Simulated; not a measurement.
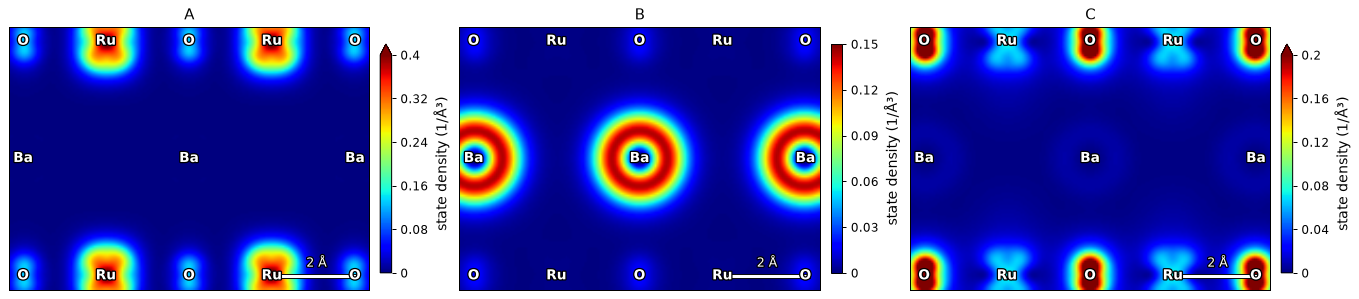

BaRuO3: densities of the states in three energy windows, on the (101) plane of the conventional cell.

Space group Pm-3m; spin-polarised. It comes out metallic at this level (no Hubbard term), which in such compounds can be an artefact. Net moment 2.5 μB in the 5-atom cell of the calculation; other magnetic orders weren't tried. The cell comes from a database of computed structures, not from a measurement.

These are results of an electronic-structure code, DFT PBE, scalar-relativistic, plane waves, PAW, not measurements.

Core electrons are frozen (PAW), so the fields are smoothed inside the atomic spheres.

```
Ba Ru O
1.0
     4.06367    0.00000    0.00000
     0.00000    4.06367    0.00000
     0.00000    0.00000    4.06367
Ba Ru O
1 1 3
Direct
  0.00000 0.00000 0.00000
  0.50000 0.50000 0.50000
  0.50000 0.50000 0.00000
  0.50000 0.00000 0.50000
  0.00000 0.50000 0.50000
```

> Match the panels to the energy ranges (zero at the Fermi level): −12.3 to −11.2 eV, −5.0 to −2.5 eV and 0.0 to +1.2 eV.

Panel A: 0.0 to +1.2 eV, the empty states just over the Fermi level, mainly Ru 4d (65 %) and O 2p (30 %).
Panel B: −12.3 to −11.2 eV, a separate group of bands, mainly Ba 5p (90 %).
Panel C: −5.0 to −2.5 eV, the middle third of the occupied valence band, mainly O 2p (80 %) and Ru 4d (15 %).
The characters are Löwdin shares on a minimal set of atomic orbitals.

Run time: 8.7 s on 2 threads of Intel(R) Xeon(R) Processor @ 2.50GHz (Skylake/Cascade Lake), with other jobs on the host, peak memory 0.43 GiB.
